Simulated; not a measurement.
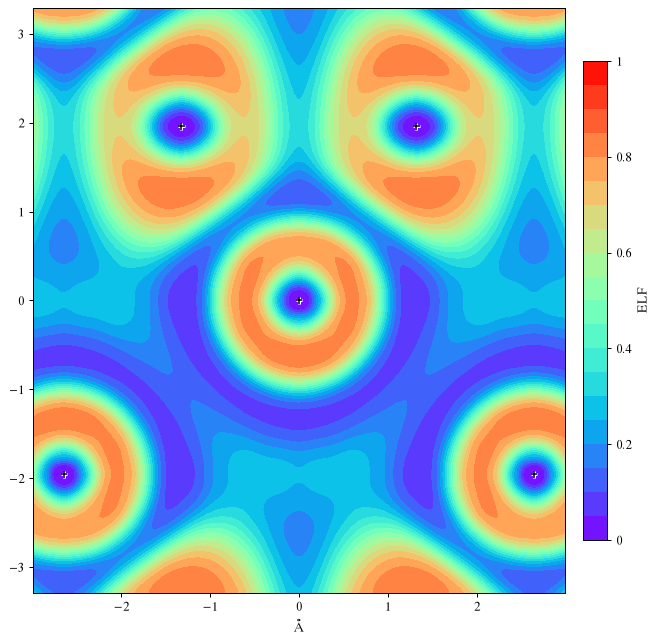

The ELF on a plane through atoms (crosses mark nuclei in the plane).

All numbers below come from Kohn-Sham DFT of a periodic cell, r2SCAN, built-in PAW.

Candidates:
A. NbRh, a = 4.60 Å, b = 2.87 Å, c = 4.90 Å, α = 90.00°, β = 90.00°, γ = 90.00°. Space group Pmma; not relaxed (largest force 0.6 eV/Å); computed pressure about −7 GPa in this cell.
B. Ni$_{3}$Ge, a = 3.46 Å, b = 3.46 Å, c = 3.46 Å, α = 90.00°, β = 90.00°, γ = 90.00°. Space group Pm-3m; a structure from a database of computed crystals, not necessarily the ambient phase; computed pressure about 16 GPa in this cell; the program warned that a starting moment wasn't kept; spin-polarised, but the moments vanished.
C. ZrC, a = 3.39 Å, b = 3.39 Å, c = 5.29 Å, α = 90.00°, β = 90.00°, γ = 120.00°. Space group P6₃/mmc; a structure from a database of computed crystals, not necessarily the ambient phase; computed pressure about −2 GPa in this cell.

Which candidate gave the map?

Candidate C: ZrC on the (110) plane of the conventional cell, which holds Zr and C. Zr–C (2.36 Å): the ELF peaks at about 0.80 in the valence shell of C, 0.7 Å from its nucleus, and is about 0.20 at the midpoint: no shared electron pair shows on this line.

Run times: 3 timed runs behind this (r2SCAN single point; inputs of 4 atoms) took 2 to 52 s of wall time each, on 2 threads of Arm Neoverse V2 or Intel Xeon 6975P-C (Granite Rapids). Launch command: `dft run input.yaml --threads 2 --pin off --max-ram 5632MiB --backend cpu --events-out ev --progress --plain --runs-dir out`. The hosts were shared with other jobs. The program was a development build.
